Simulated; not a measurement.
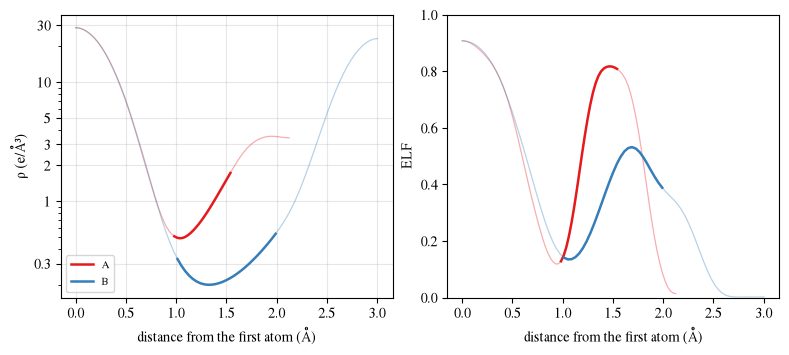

*Mn$_{3}$SbN. Valence electron density and ELF along straight lines between neighbouring atoms. Thin, pale parts lie inside the atomic spheres.*

Space group Pm-3m; a structure from a database of computed crystals, not necessarily the ambient phase; changed on purpose from its base cell (volume × 1.06); the SCF solution may not be the lowest one; the program warned that another magnetic order may lie lower; spin-polarised.

Method: DFT r2SCAN, scalar-relativistic, plane waves, PAW.

In a PAW calculation such maps are meaningful between the atoms, not at the nuclei.

**Which curve belongs to which contact (Mn–N and Mn–Sb)? The first atom named is at distance zero.**

Curve A: Mn–N (2.12 Å): ρ at the midpoint is about 0.49 e/Å³; the ELF peaks at about 0.80 in the valence shell of N, 0.7 Å from its nucleus, and is about 0.20 at the midpoint: no localised pair shows between them. Curve B: Mn–Sb (3.00 Å): ρ at the midpoint is about 0.22 e/Å³; the ELF is about 0.45 at the midpoint.

The r2SCAN single point behind this (5 atoms in its input) took 33 s of wall time on one thread of Intel Xeon Platinum 8488C (Sapphire Rapids). Command: `dft run input.yaml --threads 1 --pin off --max-ram 2560MiB --backend cpu --events-out ev --progress --plain --runs-dir out`. The host was shared, and the program was a development build.
